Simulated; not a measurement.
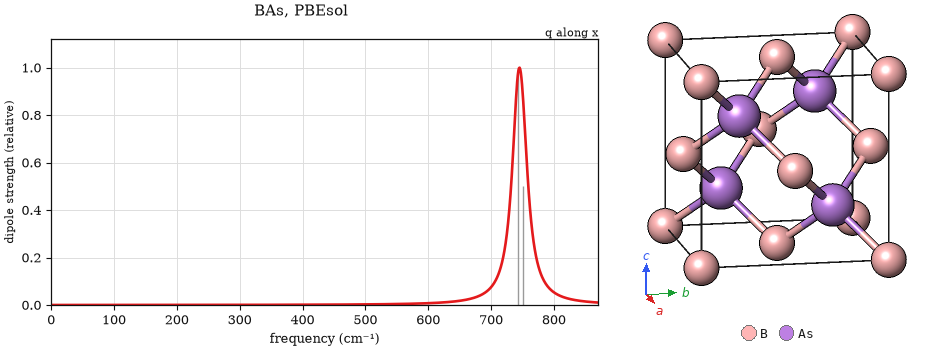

The figure shows the polar optical modes, transverse and longitudinal, approaching the zone centre along x for BAs, space group F-43m (No. 216). Lines are broadened by Lorentzians of 25 cm⁻¹ full width; the spectrum is scaled to its strongest line. The conventional cell is drawn beside the plot.

Structure:
```
CELL_PARAMETERS angstrom
0.00000 2.32616 2.32616
2.32616 0.00000 2.32616
2.32616 2.32616 0.00000
ATOMIC_POSITIONS crystal
B 0.00000 0.00000 0.00000
As 0.75000 0.75000 0.75000
```

How it was computed, with an electronic-structure code: optical phonons of an insulator on the approach to the zone centre along x, y and z with the field of polar modes, imaginary frequencies are negative; plane waves with PAW datasets. Level: PBEsol, no spin polarisation.

wave cutoff 420 eV; k mesh 10×10×10; occupations fixed; pressure 12 GPa.

### Which of the stronger lines are transverse and which longitudinal?

The transverse (TO, twofold) lines lie at 743.2 and the longitudinal (LO) ones at 750.3 cm⁻¹, the same along x, y and z by the cubic symmetry.

Caveats: a crossing between the sampled k points may be missed; response not fully shown to be converged on the k mesh.

Run time: the PBEsol phonon run behind this took 39 s of wall time on one thread of AMD EPYC 7R43 (Zen 3), with a peak memory of 0.58 GiB. The command was `dft run input.yaml --threads 1 --pin off --max-ram 3072MiB --backend cpu --events-out ev --progress --plain --runs-dir out`. The host was shared, so the time is rough. The program was a development build.
